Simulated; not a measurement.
Cell and atoms:

```cif
data_structure
_symmetry_space_group_name_H-M 'P 1'
_symmetry_Int_Tables_number 1
_cell_length_a 3.1680
_cell_length_b 3.1680
_cell_length_c 3.1680
_cell_angle_alpha 90.000
_cell_angle_beta 90.000
_cell_angle_gamma 90.000
_cell_volume 31.79
loop_
_atom_site_label
_atom_site_type_symbol
_atom_site_fract_x
_atom_site_fract_y
_atom_site_fract_z
_atom_site_occupancy
Li1 Li 0.00000 0.00000 0.00000 1
Ag1 Ag 0.50000 0.50000 0.50000 1
```

**Interpret the file: composition, symmetry and coordination.**

The formula is LiAg. The symmetry is that of Pm-3m (No. 221), on a primitive cubic lattice. Prototype: caesium chloride (CsCl, B2) type. With Z = 1, the cell contains 1 Li, 1 Ag. Each Li atom is coordinated by eight Ag in a cubic arrangement at 2.74 Å. The Ag atoms are each bonded to eight Li in a cubic arrangement at 2.74 Å. Some metal-metal contacts may not be counted. The bonds build a three-dimensional framework.

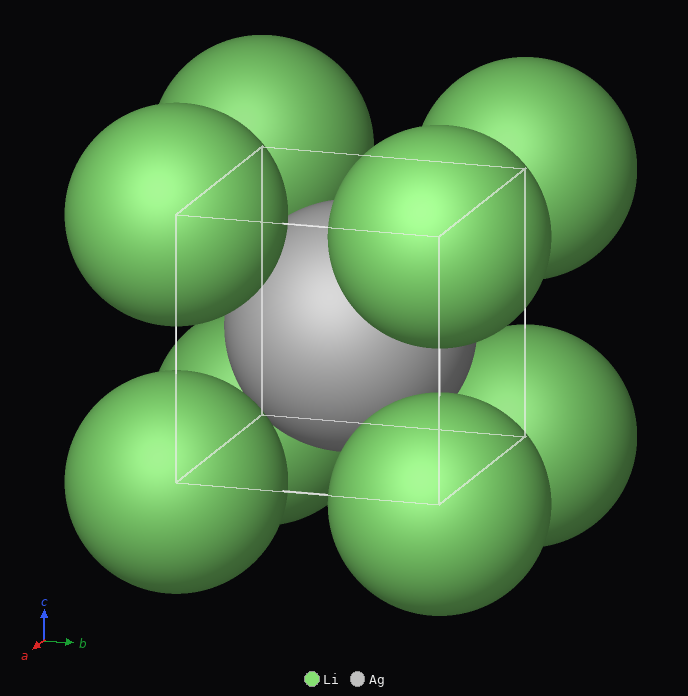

An orthographic space-filling view of the structure, slightly off an axis. One conventional unit cell is framed, with atoms on its boundary repeated. Colours: lithium green, silver light grey.

The structure was taken from a structure as deposited in the Crystallography Open Database. Earlier steps of the study may have refined or changed the cell and positions. It was run through an electronic-structure code as a DFT input.

The run behind this (2 atoms in its input) took 6.4 s on one thread (processor not recorded). Command: `dft run input.yaml --threads 1 --pin off --max-ram 2048MiB --backend cpu --events-out ev --progress --plain --runs-dir out`. The program was a development build.
